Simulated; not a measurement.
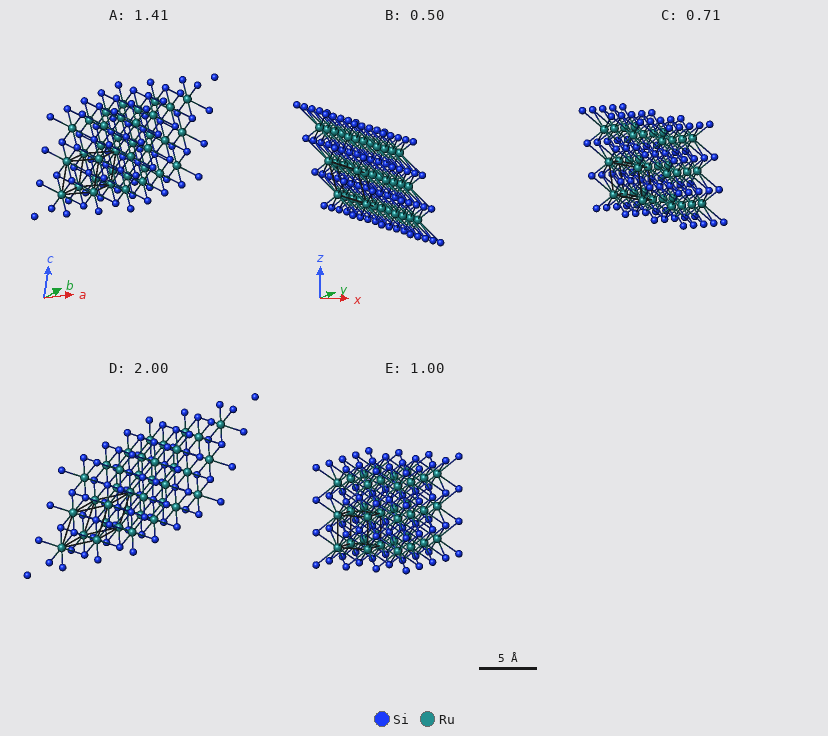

Energy scan for solid SiRu (Pm-3m), in which the ratio of the cell's length along [111] to its lengths across, counted as 1 for the reference, is changed at fixed volume (a trigonal path), with the atoms kept at their fractional coordinates. x, y and z are the Cartesian axes of the input. The picture is a ball-and-stick view of the cell of the calculation, repeated 2 × 3 × 2 with one cell outlined, seen slightly off an axis.

Level of theory: DFT LDA, scalar-relativistic, plane waves, PAW. Set-up: plane-wave cutoff 420 eV; k-point mesh 18 × 18 × 18; occupations gaussian; smearing width 0.15 eV; no spin polarisation. Energies (free energies at the smearing named) are counted from the cell as listed in its source, which wasn't relaxed.

Q: Rank the frames from lowest to highest energy.

A: Lowest first: E (the relative ratio 1.00, 0 meV/atom), A (the relative ratio 1.41, 371 meV/atom), D (the relative ratio 2.00, 831 meV/atom), C (the relative ratio 0.71, 1277 meV/atom), B (the relative ratio 0.50, 8715 meV/atom). Over the whole scan: the lowest computed point lies at the relative ratio 1.00 (0 meV/atom). The end points stand at 8715 meV/atom (0.50) and 831 meV/atom (2.00). The unrelaxed reference is under a pressure of −6.3 GPa. The distortion takes the space group from Pm-3m to R-3m, except for Fm-3m at 2.00. At the relative ratio 2.00 the cell of the drawing goes a 2.916 → 3.273 Å, b 2.916 → 3.273 Å, c 2.916 → 3.273 Å, α 90.0° → 60.0°, β 90.0° → 60.0°, γ 90.0° → 60.0°.

Time and hardware: 11 of the runs behind this (LDA single point; inputs of 2 atoms) took 2 to 7.1 s of wall time each (median 5.9 s), on one thread (processor not recorded). The program was a development build.
